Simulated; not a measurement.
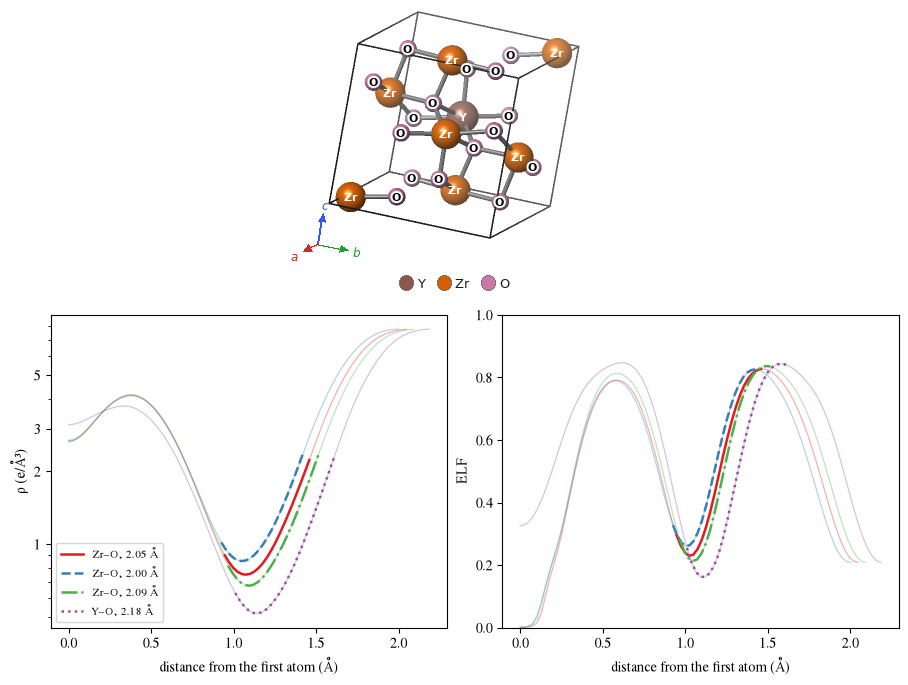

The picture shows: YZr₇O₁₆ (cell charge −1, with a compensating background) (cell with a defect). Valence charge density (pseudo) and electron localisation function along straight lines between neighbouring atoms. Thin, pale parts lie inside the atomic spheres. The structure is drawn too.

Method: DFT PBE, scalar-relativistic, plane waves, PAW.

The density is the valence pseudo-density of a PAW calculation; it isn't the true density close to the nuclei.

Input file:

```
crystal:
  lattice:
    - [-4.2974407752, 0.0, -5.2917550981]
    - [5.189566491, 5.2420801573, -0.0119863926]
    - [5.189566491, -5.2420801573, -0.0119863926]
  atoms:
    - { symbol: "Y", position: [0.2094797512, 0.4495720144, 0.4813498425] }
    - { symbol: Zr, position: [0.2112059886, 0.9451024499, 0.9860458355] }
    - { symbol: Zr, position: [0.7106010011, 0.4853578951, 0.9431862686] }
    - { symbol: Zr, position: [0.7095533567, 0.9865470993, 0.4438925737] }
    - { symbol: Zr, position: [0.2886962606, 0.0189665148, 0.5569106429] }
    - { symbol: Zr, position: [0.2935075915, 0.5138746352, 0.0538272543] }
    - { symbol: Zr, position: [0.7891994024, 0.0534430985, 0.0122146611] }
    - { symbol: Zr, position: [0.7916652498, 0.5602741699, 0.5160290123] }
    - { symbol: O, position: [0.1439703005, 0.7079301538, 0.5230993659] }
    - { symbol: O, position: [0.1558742614, 0.1939064048, 0.0288802011] }
    - { symbol: O, position: [0.6488525184, 0.0151310912, 0.6947466897] }
    - { symbol: O, position: [0.6559221516, 0.5131211773, 0.1964877389] }
    - { symbol: O, position: [0.9731451329, 0.3878038212, 0.1204532556] }
    - { symbol: O, position: [0.9801349234, 0.9020145454, 0.6465638726] }
    - { symbol: O, position: [0.5319032169, 0.36421517, 0.6126776702] }
    - { symbol: O, position: [0.5191558484, 0.8654043878, 0.1042073197] }
    - { symbol: O, position: [0.4783068208, 0.1353185598, 0.8925565401] }
    - { symbol: O, position: [0.4934135845, 0.6438104717, 0.3855986535] }
    - { symbol: O, position: [0.0096977632, 0.0926312206, 0.3581798492] }
    - { symbol: O, position: [0.0269470678, 0.6122777944, 0.8635672804] }
    - { symbol: O, position: [0.3537916853, 0.47453977, 0.8174871541] }
    - { symbol: O, position: [0.3447092981, 0.9751155188, 0.3049352582] }
    - { symbol: O, position: [0.8479085722, 0.8030731234, 0.9781294063] }
    - { symbol: O, position: [0.8323582528, 0.3005689124, 0.4789736537] }
  host:
    lattice:
      - [5.189566491, 0.0, -0.0119863926]
      - [0.0, 5.2420801573, 0.0]
      - [-0.8921257158, 0.0, 5.3037414908]
    atoms:
      - { symbol: Zr, position: [0.7242321852, 0.9562064421, 0.7899661589] }
      - { symbol: Zr, position: [0.7242321852, 0.5437935579, 0.2899661589] }
      - { symbol: Zr, position: [0.2757678148, 0.4562064421, 0.7100338411] }
      - { symbol: Zr, position: [0.2757678148, 0.0437935579, 0.2100338411] }
      - { symbol: O, position: [0.0649840334, 0.1736495758, 0.8500018291] }
      - { symbol: O, position: [0.0649840334, 0.3263504242, 0.3500018291] }
      - { symbol: O, position: [0.5490158619, 0.2567540134, 0.0244693451] }
      - { symbol: O, position: [0.4509841381, 0.7567540134, 0.4755306549] }
      - { symbol: O, position: [0.5490158619, 0.2432459866, 0.5244693451] }
      - { symbol: O, position: [0.4509841381, 0.7432459866, 0.9755306549] }
      - { symbol: O, position: [0.9350159666, 0.6736495758, 0.6499981709] }
      - { symbol: O, position: [0.9350159666, 0.8263504242, 0.1499981709] }
total_charge: -1
basis:
  ecutwfc: 420
  xc_grid: 2
kpoints:
  mp_grid: { grid: [2, 2, 2], shift: [0.5, 0.5, 0.5] }
hamiltonian:
  xc: pbe
scf:
  occupations: { method: gaussian, width: 0.02 }
output:
  forces: true
  stress: false
  eigenvalues: true
  charged_corrections:
    defect_position: [0.21003384, 0.44523623, 0.48902979]
    epsilon: [[24.6542, 0.0, 1.482], [0.0, 22.8671, 0.0], [1.482, 0.0, 18.4936]]
  write_density: true
  write_potential: true
  elf: true
  volumetric_format: npy
relax:
  adjacent_minimum: "off"
  f_tol: 0.03
  max_steps: 40
```

Launched as:

```sh
dft run input.yaml --threads 8 --pin off --max-ram 16384MiB --backend cpu --events-out ev --progress --plain --runs-dir out
```

The fields are those of the relaxed geometry.

What can be read from the curves?

Zr–O (2.05 Å): ρ is about 0.77 e/Å³ halfway; the ELF peaks at about 0.85 in the valence shell of O, 0.6 Å from its nucleus, and drops to about 0.25 between the two atoms (no localised pair shows between them).
Zr–O (2.00 Å): ρ at the midpoint is about 0.88 e/Å³; the ELF peaks at about 0.85 in the valence shell of O, 0.6 Å from its nucleus, and drops to about 0.25 between the two atoms; no shared electron pair shows on this line.
Zr–O (2.09 Å): the density is about 0.69 e/Å³ at the midpoint; the ELF peaks at about 0.85 in the valence shell of O, 0.6 Å from its nucleus, and drops to about 0.20 between the two atoms: no shared electron pair shows on this line.
Y–O (2.18 Å): ρ at the midpoint is about 0.53 e/Å³; the ELF peaks at about 0.85 in the valence shell of O, 0.6 Å from its nucleus, and drops to about 0.15 between the two atoms; a closed-shell, largely ionic contact.

Timing: the PBE relaxation behind this (24 atoms in its input) took 19 s on 8 threads of Arm Neoverse V1, with a peak memory of 0.99 GiB. The machine was shared, and the program was a development build.
